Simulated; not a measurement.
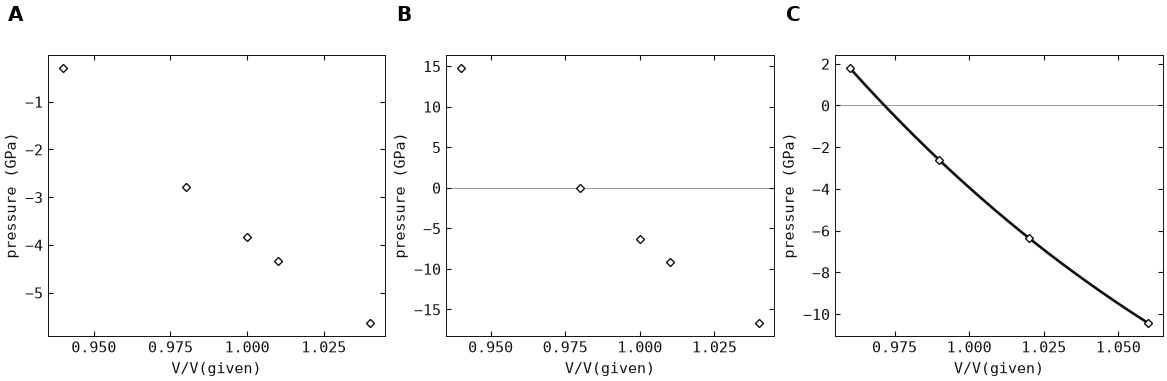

Each panel shows the pressure against V/V(given) for one of these solids: Al₂Pt, Fm-3m (No. 225), 17.2 Å³/atom; HfIr₃, Pm-3m (No. 221), 15.1 Å³/atom; KLuS₂, R-3m (No. 166), 24.6 Å³/atom.

Calculation: periodic Kohn-Sham DFT of a crystal at fixed atoms, scaled to the stated factor times the given cell; pressure positive in compression, energy less spherical unpolarised free atoms. Level: LDA.

> Match the panels to the solids.

A is KLuS₂ (pressure from −5.638 GPa to −0.292 GPa); B is HfIr₃ (pressure from −16.7 GPa to 14.8 GPa); C is Al₂Pt (pressure from −10.4 GPa to 1.8 GPa).

For Al₂Pt, limits of the calculation: PAW files made with PBE; no spin-orbit coupling on heavy atoms.

For HfIr₃, limits of the calculation: field gradient without spin-orbit coupling on heavy atoms; no gap: field gradients move with the k mesh; no spin-orbit coupling on heavy atoms.

For KLuS₂, limits of the calculation: field gradient without spin-orbit coupling on heavy atoms; no spin-orbit coupling on heavy atoms; the volumes run don't bracket the minimum of the energy, so any equilibrium value is extrapolated; the atomic fractions, and in a volume scan the shape, are frozen while scaling, which makes layered, chain and framework solids too stiff.

Timing: 14 timed runs behind this (inputs of 3 to 4 atoms) took 1.6 to 55 s of wall time each (median 18 s), on one thread of AMD EPYC 9R45 (Zen 5) or Intel Xeon 6975P-C (Granite Rapids). Launch command: `dft run input.yaml --threads 1 --pin off --max-ram 4096MiB --backend cpu --events-out ev --progress --plain --runs-dir out`. The hosts were shared, so the times are rough. The program was a development build.
